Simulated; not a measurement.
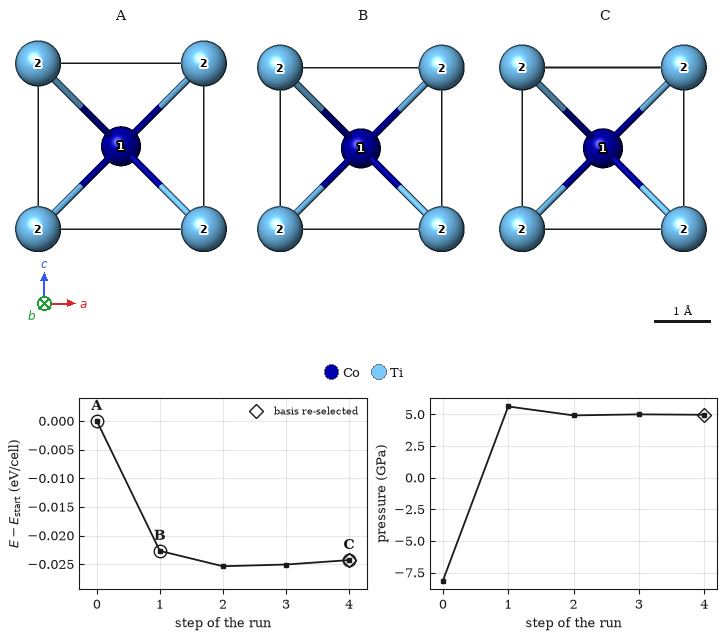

Frames of a relaxation of solid TiCo (set up in Pm-3m), marked on the history of the run. A ball-and-stick model of the cell of the calculation, seen along the b axis.

The run lets cell and atoms move.

All numbers below come from Kohn-Sham DFT of a periodic cell, PBEsol, built-in PAW.

The input:
```yaml
crystal:
  lattice:
    - [2.98611099, 0.0, 0.0]
    - [0.0, 2.98611099, 0.0]
    - [0.0, 0.0, 2.98611099]
  atoms:
    - { symbol: Co, position: [0.5, 0.5, 0.5], spin: 2.0 }
    - { symbol: Ti, position: [0.0, 0.0, 0.0], spin: 1.0 }
hamiltonian:
  xc: pbesol
  pseudopotentials: { kind: paw }
magnetization:
  spin_polarized: true
kpoints:
  mp_grid: { grid: [9, 9, 9] }
scf:
  occupations: { method: fermi_dirac, width: 0.05 }
output:
  forces: true
  stress: true
  eigenvalues: true
  write_density: true
  write_potential: true
  elf: true
  volumetric_format: npy
relax:
  f_tol: 0.01
  max_steps: 40
  cell: { stress_tol: 0.05, p_target: 5.0 }
```

Command:
```bash
dft run input.yaml --threads 2 --pin off --max-ram 5632MiB --backend cpu --events-out ev --progress --plain --runs-dir out
```

What happens along the run?

After 3 accepted moves (4 points after the start) the energy has fallen by 24.3 meV per cell of the calculation. With the target pressure of 5 GPa, the enthalpy E + pV changes by −83.5 meV per cell of the calculation. All forces vanish by symmetry, so only the cell relaxes. Pressure: −8.14 GPa at the start and 4.97 GPa at the end. At 1 point the geometry stayed and the basis and grid were re-selected for the new cell (energy shift of 0.8 meV per cell of the calculation at most each time). No atom moves by more than 0.005 Å relative to the cell. The drawn cell changes as follows: a = b = c 2.986 → 2.913 Å (−2.4 %); the volume changes by −7.1 %. Some distances before and after: Ti2–Ti2 2.986 → 2.913 Å, Co1–Ti2 2.586 → 2.523 Å. The space group stays Pm-3m (No. 221). Cost: 7.5 s on 2 threads of Arm Neoverse V2, with other jobs on the host, peak memory 0.32 GiB. Energy changes below include the shifts from bases selected anew. From step 0 to 1: volume −7.4 %, energy −22.7 meV per cell of the calculation. From step 1 to 4: volume +0.3 %, energy −1.6 meV per cell of the calculation.

| step | E − E(0), meV/atom | pressure, GPa | volume, Å³/atom | note |
| --- | --- | --- | --- | --- |
| 0 | 0.00 | -8.14 | 13.313 |  |
| 1 | -11.34 | 5.62 | 12.328 |  |
| 2 | -12.68 | 4.92 | 12.369 |  |
| 3 | -12.53 | 5.00 | 12.365 |  |
| 4 | -12.14 | 4.97 | 12.365 | same geometry, new basis |

Limits of the set-up: only the magnetic order of this start and cell was tried (total moment 0.6 μB per cell).
